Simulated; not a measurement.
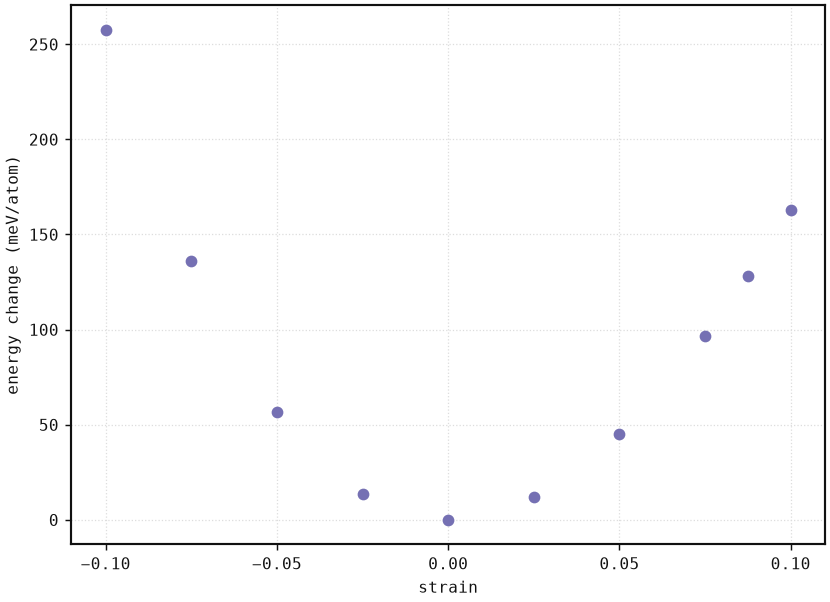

The plot gives the computed energy change against strain.

How it was computed, with an electronic-structure code: homogeneous strain of a crystal along one Voigt pattern with engineering shear, fractional coordinates fixed, by plane-wave density functional theory with PAW datasets, free energies less that of the undisturbed cell, pressure positive in compression; scalar-relativistic. Level: LDA, no spin polarisation.

Q: For which of these solids was it computed?
A. CaF₂, P4/mmm (No. 123), 12.8 Å³/atom, strain pattern [1, 1, 0, 0, 0, 0]
B. Cu, Fm-3m (No. 225), 11.8 Å³/atom, strain pattern [1, 1, 0, 0, 0, 0]
C. C, Cmmm (No. 65), 5.7 Å³/atom, strain pattern [1, 0, 0, 0, 0, 0]

A: A, CaF₂: energy change from 0 meV/atom to 258 meV/atom. The others give: C, energy change from 0 meV/atom to 740 meV/atom; Cu, energy change from −27.46 meV/atom to 44.13 meV/atom.

For Cu, limits of the calculation: cutoff under the advised one; reference crystal is not relaxed.

Cost: 30 of the runs behind this (LDA single point) took 2.4 to 18 s of wall time each (median 7.6 s), on 1 to 2 threads of AMD EPYC (Zen 3) or Intel Xeon at 2.5 GHz (Skylake/Cascade Lake). The hosts were shared with other jobs. The program was a development build.
